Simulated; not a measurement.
System: a slab cut from CdTe (slab content Cd₈Te₈), space group P6_3mc (No. 186).

Structure:
```
CELL_PARAMETERS angstrom
4.58439 0.00000 0.00000
-2.29219 3.97019 0.00000
0.00000 0.00000 7.51918
ATOMIC_POSITIONS crystal
Cd 0.33333 0.66667 0.00029
Cd 0.66667 0.33333 0.50029
Te 0.33333 0.66667 0.37471
Te 0.66667 0.33333 0.87471
```

Input of one of the runs behind the figure:
```
crystal:
  lattice:
    - [4.5843850304, 0.0, 0.0]
    - [-2.2921925152, 8.5029725593, 0.0]
    - [0.0, 0.0, 28.4582360395]
  atoms:
    - { symbol: Cd, position: [0.5362227208, 0.0724454416, 0.2635440928] }
    - { symbol: Te, position: [0.1216578544, 0.2433157088, 0.2891746795] }
    - { symbol: Te, position: [0.389825583, 0.7796511661, 0.3097360627] }
    - { symbol: Cd, position: [0.8770613638, 0.7541227277, 0.366351009] }
    - { symbol: Cd, position: [0.1452290925, 0.2904581849, 0.3869123922] }
    - { symbol: Te, position: [0.7306642261, 0.4613284522, 0.4125429789] }
    - { symbol: Te, position: [0.9988319547, 0.9976639094, 0.4331043621] }
    - { symbol: Cd, position: [0.4860677355, 0.972135471, 0.4897193084] }
    - { symbol: Cd, position: [0.7542354641, 0.5084709282, 0.5102806916] }
    - { symbol: Te, position: [0.3396705977, 0.6793411955, 0.5359112783] }
    - { symbol: Te, position: [0.6078383264, 0.2156766527, 0.5564726615] }
    - { symbol: Cd, position: [0.0950741072, 0.1901482143, 0.6130876078] }
    - { symbol: Cd, position: [0.3632418358, 0.7264836715, 0.633648991] }
    - { symbol: Te, position: [0.9486769694, 0.8973539388, 0.6592795777] }
    - { symbol: Te, position: [0.216844698, 0.433689396, 0.679840961] }
    - { symbol: Cd, position: [0.7040804788, 0.4081609577, 0.7364559072] }
basis:
  ecutwfc: 420
kpoints:
  mp_grid: { grid: [6, 3, 1] }
hamiltonian:
  xc: pbesol
scf:
  occupations: { method: gaussian, width: 0.05 }
output:
  forces: true
  eigenvalues: true
  write_density: true
  write_potential: true
  elf: true
  volumetric_format: npy
relax:
  adjacent_minimum: "off"
  f_tol: 0.02
  max_steps: 60
efield:
  axis: 3
  dipole_correction: true
  ramp_width: 0.04
```

Launched with:
```bash
dft run input.yaml --threads 2 --pin off --max-ram 5120MiB --backend cpu --events-out ev --progress --plain --runs-dir out
```

How it was computed, with an electronic-structure code: spacing and rumpling of the atomic planes of a slab cut from the relaxed bulk cell along the Miller plane (conventional indices), bottom to top, after all atoms relax, plane waves with PAW datasets, Γ-centred k mesh. Level: PBEsol, no spin polarisation.

space group in which the indices count 186; Miller index h 1; Miller index k 0; Miller index l 1; top plane Cd; bottom plane Cd; planes 16; surface cell (1, 1); slab thickness as cut 13.46 Å; vacuum 15 Å; surface area 38.98 Å²; surface a 4.584 Å; surface b 8.807 Å; surface angle 105.1 °; slab atoms 16; wave cutoff 420 eV; k mesh 6×3×1; occupations Gaussian; smearing width 0.05 eV; boundary dipole corrected.

What does the calculation give for the spacing change of each pair of planes? The cases: 1–2; 2–3; 3–4; 4–5; 5–6; 6–7; 7–8; 8–9; 9–10; 10–11; 11–12; 12–13; 13–14; 14–15; 15–16.

The least value, −2.128 Å, is that of 15–16, and the largest, 0.861 Å, that of 13–14. In rising order: 15–16 (−2.128), 1–2 (−0.937), 12–13 (−0.431), 10–11 (−0.250), 2–3 (−0.150), 7–8 (−0.143), 6–7 (−0.124), 14–15 (−0.092), 3–4 (−0.055), 11–12 (−0.040), 5–6 (0.101), 4–5 (0.157), 8–9 (0.179), 9–10 (0.218), 13–14 (0.861), in Å. The spacing to next, in Å, is −0.207 for 1–2, 0.435 for 2–3, 1.557 for 3–4, 0.742 for 4–5, 0.830 for 5–6, 0.461 for 6–7, 1.469 for 7–8, 0.764 for 8–9, 0.947 for 9–10, 0.335 for 10–11, 1.571 for 11–12, 0.154 for 12–13, 1.590 for 13–14, 0.493 for 14–15 and −0.517 for 15–16. The content of the two planes is Cd and Te for 1–2, Te and Te for 2–3, Te and Cd for 3–4, Cd and Cd for 4–5, Cd and Te for 5–6, Te and Te for 6–7, Te and Cd for 7–8, Cd and Cd for 8–9, Cd and Te for 9–10, Te and Te for 10–11, Te and Cd for 11–12, Cd and Cd for 12–13, Cd and Te for 13–14, Te and Te for 14–15 and Te and Cd for 15–16.

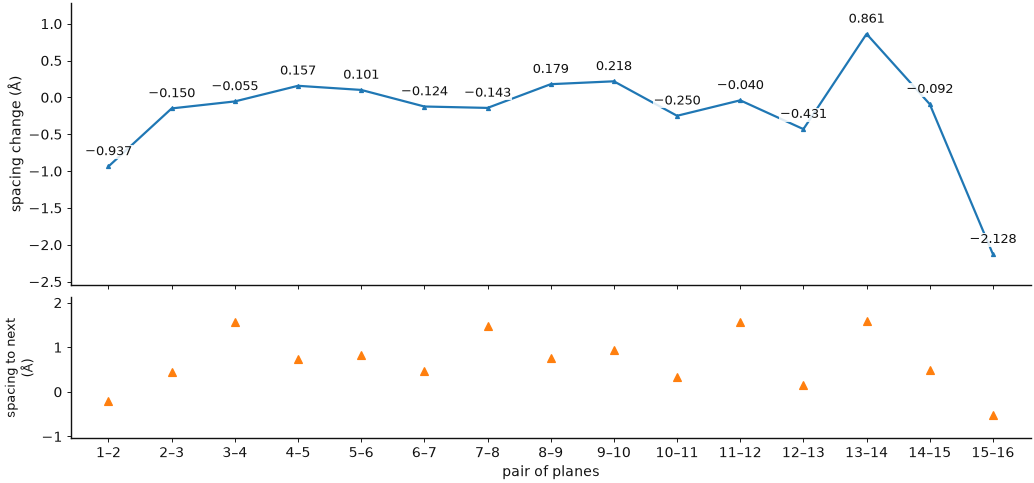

Note: a crossing between the sampled k points may be missed; k mesh lowers the symmetry; odd k mesh can miss points on the zone edge; polar or open-shell cut of an insulator, not reconstructed; the slab's middle relaxes too; xc potential rough in thin density.

Wall-clock times with 16 atoms in the input, where recorded: PBEsol single point, 4.5 min; PBEsol relaxation, 98 min. They ran on 2 threads of Intel Xeon at 2.5 GHz (Skylake/Cascade Lake). The times give a sense of scale, and aren't a controlled comparison. The hosts were shared with other jobs. The program was a development build.
